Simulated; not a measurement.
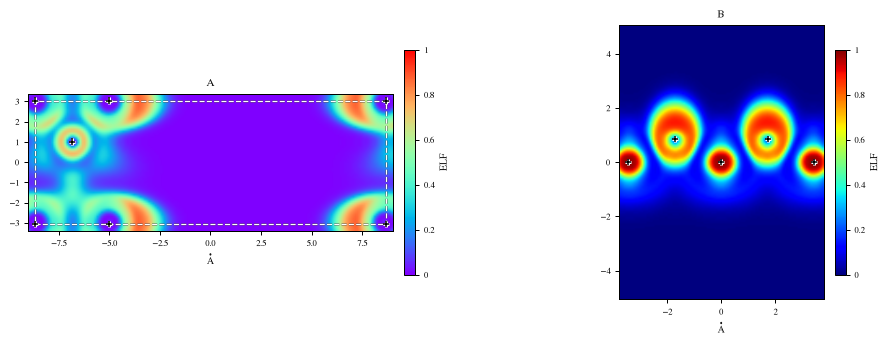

The ELF of 2 systems, each on a plane through atoms (crosses mark nuclei in the plane).

Computed with DFT PBE+D3(BJ), scalar-relativistic, plane waves, PAW.

System 1: Te$_{2}$W, the (110) plane of the conventional cell. Space group P-6m2; a structure from a database of computed crystals, not necessarily the ambient phase.

```
CELL_PARAMETERS angstrom
3.50934 0.00000 0.00000
-1.75467 3.03917 0.00000
0.00000 0.00000 17.35043
ATOMIC_POSITIONS crystal
Te 0.33333 0.66667 0.89485
Te 0.33333 0.66667 0.10515
W 0.00000 0.00000 0.00000
```

System 2: CoO (slab), the (100) plane of the calculation cell, a cut from vacuum to vacuum. Changed on purpose from its base cell (biaxial strain -0.020, atoms relaxed); spin-polarised.

```
Co O
1.0
     3.42998    0.00000    0.00000
     0.00000    3.42998    0.00000
     0.00000    0.00000   30.00000
Co O
2 2
Direct
  0.00000 0.00000 0.50000
  0.50000 0.50000 0.50000
  0.00000 0.50000 0.52879
  0.50000 0.00000 0.47121
```

Which map belongs to which system?

Panel A is system 1, Te$_{2}$W: the plane holds Te and W. Te–W (2.73 Å): the ELF peaks at about 0.65 between the atoms. Panel B is system 2, CoO: the plane holds Co and O. Co–O (1.92 Å): the ELF peaks at about 0.80 in the valence shell of O, 0.6 Å from its nucleus, and is about 0.20 at the midpoint; no localised pair shows between them.

Wall time of the runs: PBE+D3(BJ) cell relaxation (3 atoms), 69 s on one thread of Intel Xeon Platinum 8375C (Ice Lake); PBE+D3(BJ) relaxation (4 atoms), 78 s on 2 threads of Intel Xeon 6975P-C (Granite Rapids). The times give a sense of scale, and aren't a controlled comparison. The hosts were shared, and the program was a development build.
